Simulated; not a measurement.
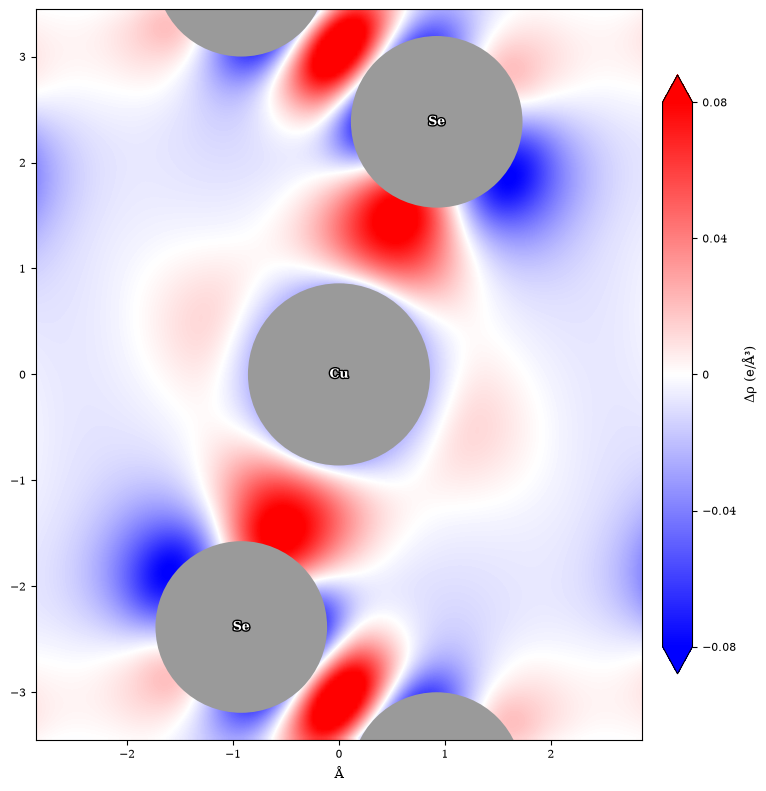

CuSe$_{2}$. Density of the crystal less the sum of free-atom densities: a map on the (001) plane of the conventional cell, with grey discs over the atomic cores. Cores are masked to 0.9 Å (Cu) and 0.8 Å (Se).

Space group Pnnm; not relaxed (largest force 0.4 eV/Å); the calculation finds a residual pressure of about 2 GPa at this fixed cell; spin-polarised.

Computed with an electronic-structure code, DFT PBE, scalar-relativistic, plane waves, PAW.

Core electrons are frozen (PAW), so the fields are smoothed inside the atomic spheres.

> What does the deformation density say about the bonding?

Se–Se (2.33 Å): Δρ is +0.11 e/Å³ at the midpoint, where it peaks: a build-up of bond charge. Cu–Se (2.56 Å): Δρ is +0.07 e/Å³ at the midpoint. Over the whole cell, outside the masked cores, the largest gain, 0.11 e/Å³, lies 1.2 Å from a selenium nucleus, and the largest loss lies at the edge of the masked core of Se. The rearranged charge, half the integral of |Δρ|, is about 0.19 e an atom. Bader charges: Cu +0.44 and Se −0.22 e.

Cost of the run: 2.7 min on 2 threads of Intel(R) Xeon(R) Processor @ 2.50GHz (Skylake/Cascade Lake), on a shared host, peak memory 0.83 GiB.
